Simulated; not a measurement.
## Single-point calculation, with input and output: ZrN (part 1 of 2)

ZrN (slab, 10 atoms in the cell), computed with DFT PBE, scalar-relativistic, plane waves, PAW, no spin polarisation.

The structure derives from an entry of the Crystallography Open Database. It belongs to a series of runs on one base structure; here: clean surface. Figures and captions count atoms from 1; the log counts them from 0 in places.

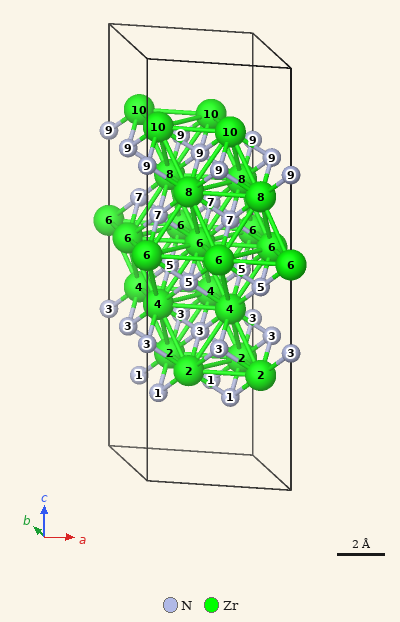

*The structure (ball-and-stick view of the 2 × 2 repeat of the cell, with the vacuum cut short, seen slightly off an axis; atoms are numbered from 1 in the order of the input).*

Near neighbours in the crystal (not all of them lie inside the picture): N has 3 Zr at 2.28 Å; Zr has 6 N at 2.28 Å and 9 Zr at 3.23 Å; N has 6 Zr at 2.25 to 2.31 Å; Zr has 6 N at 2.28 to 2.31 Å and 12 Zr at 3.18 to 3.29 Å; Zr has 3 N at 2.25 Å and 9 Zr at 3.18 to 3.23 Å.

### Results in brief

- outcome: converged
- electrons treated: 85
- free energy: −22851.5812 eV
- work function, top face: 4.42 eV
- work function, bottom face: 8.16 eV
- Fermi energy: 4.205 eV
- gap on the k-point mesh: none (metallic)
- work function (upper face): 4.42 eV
- largest force (length of the vector): 6.499 eV/Å
- hardware: 1 thread of Arm Neoverse V1, 24 GiB of memory available, shared host
- wall time: 2.5 min
- peak memory: 0.71 GiB

Notes on the run: the exchange-correlation potential is rough where the density is thin. The cell holds an odd number of electrons but the run has no spin polarisation.

### Input
```yaml
crystal:
  lattice:
    - [3.23038905, 0.0, 0.0]
    - [-1.61519452, 2.79759898, 0.0]
    - [0.0, 0.0, 29.8692075318]
  atoms:
    - { symbol: "N", position: [0.3333333329, 0.6666666668, 0.3013136519] }
    - { symbol: Zr, position: [0.6666666661, 0.3333333329, 0.3454661815] }
    - { symbol: "N", position: [0.0, 0.0, 0.389618701] }
    - { symbol: Zr, position: [0.3333333329, 0.6666666668, 0.4337712206] }
    - { symbol: "N", position: [0.6666666661, 0.3333333329, 0.4779237402] }
    - { symbol: Zr, position: [0.0, 0.0, 0.5221507291] }
    - { symbol: "N", position: [0.3333333329, 0.6666666668, 0.5676095866] }
    - { symbol: Zr, position: [0.6666666661, 0.3333333329, 0.613077875] }
    - { symbol: "N", position: [0.0, 0.0, 0.6567479484] }
    - { symbol: Zr, position: [0.3333333329, 0.6666666668, 0.6991181047] }
basis:
  ecutwfc: 420
  fft_grid_basis: typed
kpoints:
  mp_grid: { grid: [21, 21, 1] }
hamiltonian:
  xc: pbe
scf:
  occupations: { method: gaussian, width: 0.05 }
output:
  forces: true
  eigenvalues: true
  band_densities:
    - { e_range: [-2.0, -1.0] }
    - { e_range: [-1.0, -0.5] }
    - { e_range: [-0.5, -0.25] }
    - { e_range: [-0.25, 0.0] }
    - { e_range: [0.0, 0.25] }
    - { e_range: [0.25, 0.5] }
    - { e_range: [0.5, 1.0] }
    - { e_range: [1.0, 1.5] }
  band_residual_tolerance: 1.0e-05
  write_potential: true
  elf: true
  write_density: true
  volumetric_format: npy
efield:
  axis: 3
  dipole_correction: true
  ramp_width: 0.04
checkpoint:
  read: start.run
  write: ck
  compress: false
  write_wavefunctions: false
  write_every: 100000
```

Command:
```bash
dft run input.yaml --threads 1 --pin off --max-ram 2211MiB --backend cpu --events-out ev --progress --plain --runs-dir out
```

### Output
```
Engine: dft, aarch64-unknown-linux-gnu
Pseudopotentials: kind: paw
Pseudopotential: N, paw, valence charge 5, recommended cutoff 420 eV (normal), N.paw
Pseudopotential: Zr, paw, valence charge 12, recommended cutoff 420 eV (normal), Zr.paw
Functional definition: PBE
  parameter kappa = 0.804
  parameter beta = 0.06672455060314922
  exchange = pbe_x(kappa = kappa, mu = beta*pi^2/3)
  correlation = pbe_c(beta = beta)
Crystal: 10 atoms, lattice volume = 269.938 Å³
Basis set: ecut = 420 eV, 5379 PW (Γ), exchange–correlation on 48×48×400 points (8 copies of the dense FFT grid, shifted against one another)
Bands: 53, of which v1, the nominal top of the filled ones, is band 43 counted from 1 (42 counted from 0)
Symmetry: 6 space group operations
Space group: P3m1 (ITA 156), of the structure as read, at distance tolerance 6.5e-5 Å
k-points: 48 of 441 (time reversal used)
Non-local potential: N, projectors of the file, l = 0: 2, l = 1: 2, l = 2: 1
Non-local potential: Zr, projectors of the file, l = 0: 3, l = 1: 2, l = 2: 2, l = 3: 2
PAW form: soft (Blöchl's): semilocal exchange-correlation on the pseudo side does not see the compensation charge
PAW one-centre angular grid: N, 110 points (default); XC on 64 Gauss nodes
PAW one-centre angular grid: Zr, 590 points (default); XC on 64 Gauss nodes
Initial density: read from a saved state, or passed on in memory by an earlier SCF of this step, an earlier step, the calling program or the single point that the run made first
Stability of the state it starts from, as read at its close in the unpolarized treatment: not read negative (Ritz values of 1 − χ₀K, real part plus size of imaginary part, from 1.4 to 1.7, by its mixing steps under the symmetry group of the SCF that read it)
Initial wavefunctions: pseudopotential atomic-orbital guess
Functional: x = pbe(κ = 0.804, μ = 0.2195149727645171), c = pbe(β = 0.06672455060314922)
iter 1 solved again at ethr=1.70e-4 eV; its pass at ethr=3.10e-3 eV (dr2=1.45e-1 eV) is discarded
SCF iter   1: F=—  HF=-22851.583675 eV  |F-HF|=—  |Δ(HF+E_count)|=         —  Δρ=1.35e-3  dr2=1.23e-1  ethr=1.70e-4  p=0.185 e·Å  D=1.24e-1 V/Å  ΔV_dip=-3.71 eV  dr2_dipole=4.20e-2  V_vac-E_F(+/−)=4.45/8.16 eV  ⟨swp⟩=3.3  Hψ=15954  notcnv=0
efield: sawtooth ramp at fractional position 0.9800 (handed on by an earlier solve), width 0.0400; the density the first Hamiltonian is built on has a dipole p = 0.185 e·Å; the dipole correction subtracts the counter field D = 1.24e-1 V/Å, which shifts the + side's vacuum level by -3.71 eV against the − side's; the planar-averaged density in the ramp window peaks in size at 2.6e-7 e/Å³
preconditioner: auto → LDOS  [metal: Δε(μ)=0.007 eV  Ē_g=8.211 eV  σ=0.050 eV  W_gap=0.08  n_scr=26 (ndim 8)  ℏωp=15.2 eV  f_vac=0.491  D(μ)=7.13/eV (n_scr^D=20)  β→1.0]
SCF iter   2: F=—  HF=-22851.581390 eV  |F-HF|=—  |Δ(HF+E_count)|=   2.28e-3  Δρ=4.03e-4  dr2=4.17e-3  ethr=1.45e-4  p=0.187 e·Å  D=1.25e-1 V/Å  ΔV_dip=-3.74 eV  dr2_dipole=2.32e-3  V_vac-E_F(+/−)=4.42/8.16 eV  ⟨swp⟩=1.1  Hψ=2557  notcnv=0
SCF iter   3: F=—  HF=-22851.581541 eV  |F-HF|=—  |Δ(HF+E_count)|=   1.50e-4  Δρ=1.59e-4  dr2=9.26e-5  ethr=4.91e-6  p=0.187 e·Å  D=1.25e-1 V/Å  ΔV_dip=-3.74 eV  dr2_dipole=1.18e-7  V_vac-E_F(+/−)=4.42/8.16 eV  ⟨swp⟩=2.2  Hψ=3663  notcnv=0
SCF iter   4: F=—  HF=-22851.581216 eV  |F-HF|=—  |Δ(HF+E_count)|=   3.25e-4  Δρ=9.69e-5  dr2=4.72e-5  ethr=1.09e-7  p=0.187 e·Å  D=1.25e-1 V/Å  ΔV_dip=-3.74 eV  dr2_dipole=2.12e-6  V_vac-E_F(+/−)=4.42/8.16 eV  ⟨swp⟩=2.9  Hψ=4804  notcnv=0
SCF iter   5: F=—  HF=-22851.581219 eV  |F-HF|=—  |Δ(HF+E_count)|=   3.76e-6  Δρ=3.13e-5  dr2=3.28e-6  ethr=5.56e-8  p=0.187 e·Å  D=1.25e-1 V/Å  ΔV_dip=-3.74 eV  dr2_dipole=5.35e-8  V_vac-E_F(+/−)=4.42/8.16 eV  ⟨swp⟩=2.2  Hψ=4062  notcnv=0
SCF iter   6: F=—  HF=-22851.581223 eV  |F-HF|=—  |Δ(HF+E_count)|=   3.70e-6  Δρ=1.66e-5  dr2=2.02e-6  ethr=3.86e-9  p=0.187 e·Å  D=1.25e-1 V/Å  ΔV_dip=-3.73 eV  dr2_dipole=7.73e-7  V_vac-E_F(+/−)=4.42/8.16 eV  ⟨swp⟩=3.0  Hψ=4710  notcnv=0
SCF iter   7: F=—  HF=-22851.581224 eV  |F-HF|=—  |Δ(HF+E_count)|=   1.11e-6  Δρ=4.77e-6  dr2=2.63e-7  ethr=2.38e-9  p=0.186 e·Å  D=1.25e-1 V/Å  ΔV_dip=-3.73 eV  dr2_dipole=1.17e-7  V_vac-E_F(+/−)=4.43/8.16 eV  ⟨swp⟩=1.9  Hψ=2952  notcnv=0
SCF iter   8: F=-22851.581224 eV  HF=-22851.581224 eV  |F-HF|=1.31e-8  |Δ(HF+E_count)|=   1.67e-7  Δρ=1.34e-6  dr2=2.01e-8  ethr=1.18e-10  p=0.186 e·Å  D=1.25e-1 V/Å  ΔV_dip=-3.73 eV  dr2_dipole=4.98e-9  V_vac-E_F(+/−)=4.43/8.16 eV  ⟨swp⟩=25.5  Hψ=26249  notcnv=0
SCF 1 converged in 8 iterations: F = -22851.581224 eV  dr2 = 2.01e-8
  greatest PAW one-centre occupation: 0.996 electrons in one spin orbital (limit 2), on the Zr atom at site 9 (counted from 0), in its partial waves of l = 0
```

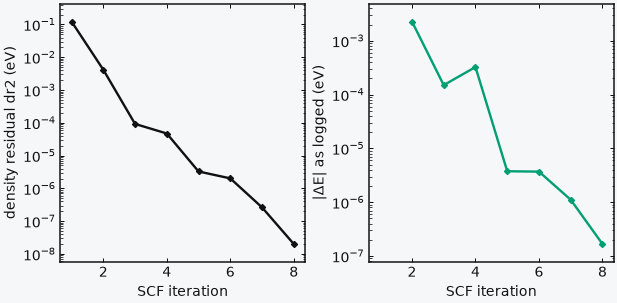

*Convergence of the self-consistent field: density residual dr2 and size of the energy change against the SCF iteration.*

The residual falls at every step.

```
NSCF: frozen V_eff on 8 k-points
efield: sawtooth ramp at fractional position 0.9800 (kept from the solve that this one continues, or follows in the run), width 0.0400; the density the first Hamiltonian is built on has a dipole p = 0.186 e·Å; the dipole correction subtracts the counter field D = 1.25e-1 V/Å, which shifts the + side's vacuum level by -3.73 eV against the − side's; the planar-averaged density in the ramp window peaks in size at 2.7e-7 e/Å³
WARN: The output density's exchange-correlation potential varies sharply where the density is thin. Do not read a vacuum level from v_tot or v_xc, or from such a field of the output density. On a cell that repeats whose density bears no net charge and no dipole along the vacuum's axis use v_es (v_loc + v_h of the components); under efield.dipole_correction with no amplitude use v_es + v_field, which holds any external_charges[].barrier, or the levels of the report's work_function block, which leave it out; under a non-zero efield.amplitude the vacuum is tilted and has no level; on a cell that repeats and bears such a dipole with no correction it is tilted too, and efield.dipole_correction with no amplitude gives each side of its ramp a level where efield: is served; in a cell that repeats whose density bears a net charge (total_charge, or a fill off its count) it is curved and has none; of a slab under crystal.periodic whose density bears no net charge use v_es, which has a level on each side, short of where the two are joined; of another it falls or rises all the way out and has none; of a slab beside external_charges read slab_vacuum_level instead, which it has where they leave it neutral. The grid or the basis barely resolves most such structure, and the values can differ between equally converged runs; as a rule a tighter scf.convergence.dr2_threshold does not remove it. Where the density itself ripples (under the LDA too) a higher basis.ecutwfc lessens it. The files hold the spikes' plane waves up to the density's cutoff. Files: v_tot_of_output_density and the like, and their columns of v_z.tsv (output.write_potential); v_xc_of_output_density and the like, and their columns of v_comp_z.tsv (output.write_potential_components). Measured: with its Gaussian average of σ = 0.25 Å subtracted twice, the exchange-correlation potential is over 0.1 eV at 175 of the grid points where the equally averaged density (valence and model cores) is under 1e-3 e/Å³, and 0.234 eV at the most among them, at an averaged density of 2.1e-8 e/Å³. The input density's (outcome.potential() and, of a run that writes arrays, v_tot and v_xc) is over 0.1 eV, so measured, at 1 points of its own thin density, 0.119 eV at the most. See output.write_potential in the manual, Limitations
SCF converged after 8 iterations
Free energy (F): -22851.581224 eV
Harris-Foulkes:  -22851.581224 eV  (|F-HF|=1.31e-8)
Internal energy: -22851.572121 eV  (E = F + TS)
E sigma→0 (E₀):  -22851.576673 eV
Entropy (-TS):   -0.009103 eV (-0.910 meV/atom)
Fermi energy:    4.205409 eV
Dipole field:    D = 0.125076 V/Å  (p = 0.186584 e·Å, saw-weighted, corrected)
Work function:   Φ+ = 4.4248 eV   Φ− = 8.1607 eV
Levels:          The Fermi level and band energies are counted from a zero that moves with the ramp; work functions are not
--- Per-component energies (eV) ---
  E_band       = -1222.415317
  E_kinetic    = 2325.940790
  E_local      = -114888.365055  (includes V_loc(G=0)·N_el)
  E_nonlocal   = 618.070037
  E_hartree    = 56281.202933
  E_xc         = -1116.077430
  E_vxc        = -1346.473928  (∫ρ·V_xc dr)
  E_paw        = -15401.549422  (= ΣΔE_a)
  E_vpaw       = -490.945684  (= ΣTr[D̂ρ^β])
  E_aug_tail   = 0.000576  (compensation charges beyond the density's cutoff)
  E_efield     = 0.011669  (sawtooth field / dipole correction)
  E_vefield    = -3.074025  (∫n·V_field dr)
  E_ewald      = 49329.193781
  E_smearing   = -0.009103  (= −TS)
  E_closure    = -0.000000  (closes the sum)
  Σ components = -22851.581224   (vs F -22851.581224, Δ=0.00e0)
```
